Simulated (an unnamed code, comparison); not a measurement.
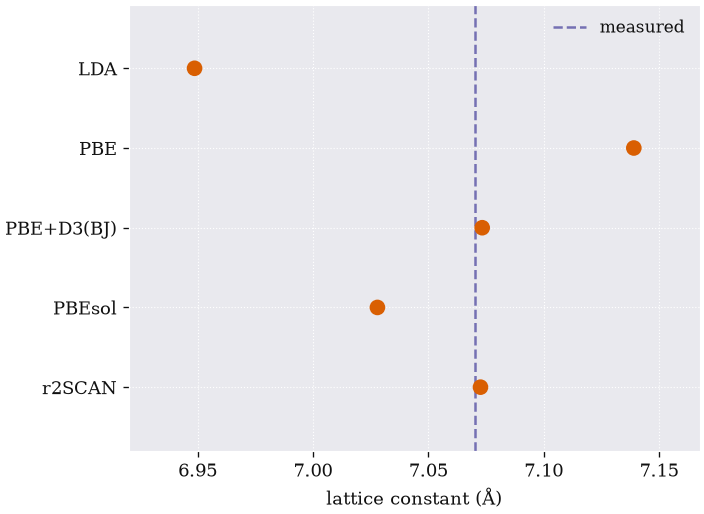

The figure shows the lattice constant c (Pnma, standard setting) by several levels of theory beside the measured value for BaY₂ZnO₅, space group Pnma (No. 62).

How it was computed, with the unnamed code: density functional and related methods for the ideal system with static nuclei, beside a published experiment.

The measurement: x-ray powder Rietveld refinement; solid-state synthesised powder.

Settings: LDA: 420 eV, k mesh 2×4×4, own relaxed cell; PBE: 420 eV, k mesh 2×4×4, own relaxed cell; PBE+D3(BJ): 420 eV, k mesh 2×4×4, own relaxed cell; PBEsol: 420 eV, k mesh 2×4×4, own relaxed cell; r2SCAN: 500 eV, k mesh 2×4×4, own relaxed cell.

> What is the measured value?

The measured value is 7.07018 ± 0.00007 Å.

> Which level comes nearest, and how far is each from the measurement?

Nearest: r2SCAN. From nearest to farthest: r2SCAN 7.073 (under 0.05 % off); PBE+D3(BJ) 7.073 (under 0.05 % off); PBEsol 7.028 (−0.6 %); PBE 7.139 (+1.0 %); LDA 6.949 (−1.7 %) (values in Å).

Keep in mind: about the measurement and the calculation: same quantity; the paper's a in Pbnm is c in Pnma, measured presumably at room temperature against static nuclei.

Notes kept with the whole set of runs made for this paper; some concern runs or levels that aren't shown here:
- Cells, moduli and phonons were computed without spin-orbit coupling.

Wall-clock times with 36 atoms in the input, where recorded: PBE single point, 20 s; PBE cell relaxation, 4 min; PBE+D3(BJ) cell relaxation, 4 min; PBEsol cell relaxation, 4.1 min; LDA cell relaxation, 4.7 min; r2SCAN cell relaxation, 6.1 min. They ran on 8 threads of Arm Neoverse V2. Each time covers all that its run computed. The hosts were shared with other jobs. The unnamed code was a development build.
